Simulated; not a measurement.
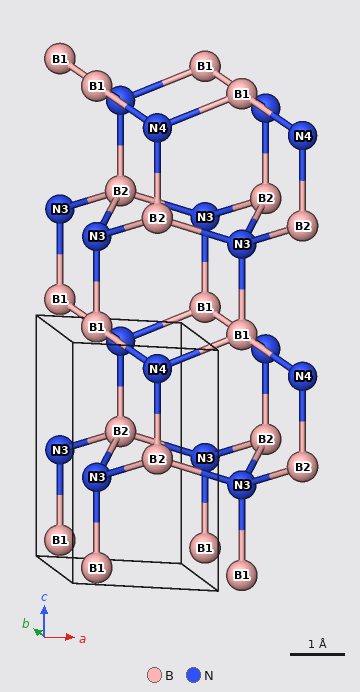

The starting point is a symmetric starting cell of BN (made from another compound by putting B in place of Ga). Style: ball-and-stick. Shown: the cell of the calculation, repeated 2 × 2 × 2 with one cell outlined, slightly off an axis.

The calculation used DFT PBE, scalar-relativistic, plane waves, PAW. Set-up: plane-wave cutoff 420 eV; k-point mesh 9 × 9 × 6; occupations gaussian; smearing width 0.02 eV; no spin polarisation.

Now this is done to it. All lengths are scaled by +2.9 % (volume +8.8 %), the atoms keeping their fractional coordinates. No relaxation follows. The starting cell wasn't computed here and needn't be at equilibrium, so the pressure needn't be due to the change alone.

Input
```yaml
crystal:
  lattice:
    - [2.8847034421, 0.0, 0.0]
    - [-1.4423517211, 2.4982264632, 0.0]
    - [0.0, 0.0, 4.6862828845]
  atoms:
    - { symbol: B, position: [0.3333333333, 0.6666666667, 0.0] }
    - { symbol: B, position: [0.6666666667, 0.3333333333, 0.5] }
    - { symbol: "N", position: [0.3333333333, 0.6666666667, 0.375] }
    - { symbol: "N", position: [0.6666666667, 0.3333333333, 0.875] }
basis:
  ecutwfc: 420
kpoints:
  mp_grid: { grid: [9, 9, 6] }
hamiltonian:
  xc: pbe
scf:
  occupations: { method: gaussian, width: 0.02 }
output:
  forces: true
  stress: true
  eigenvalues: true
```

Predict the response.

The pressure is −66.5 GPa (not all of it need come from the change, since the unchanged cell can be under pressure at this level too). The principal stresses (compression positive) are −62.4 GPa along c and −68.5 GPa across it. The largest forces, 0.043 eV/Å, act on B1, B2, N3 and N4. Near-neighbour distances before and after: B–N 1.714 → 1.757 to 1.765 Å. The space group stays P6_3mc (No. 186).

The changed structure in the same view:

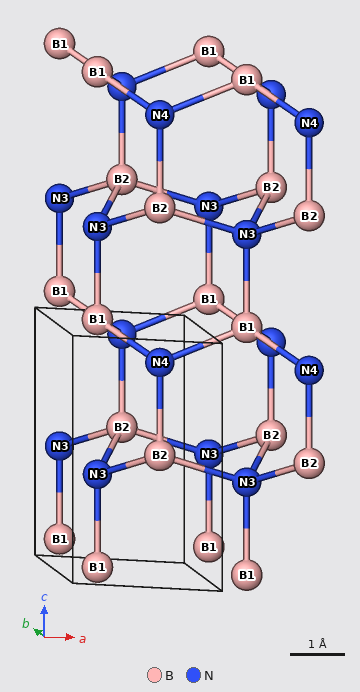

The PBE single point behind this (4 atoms in its input) took 1.9 s on one thread (processor not recorded). The program was a development build.
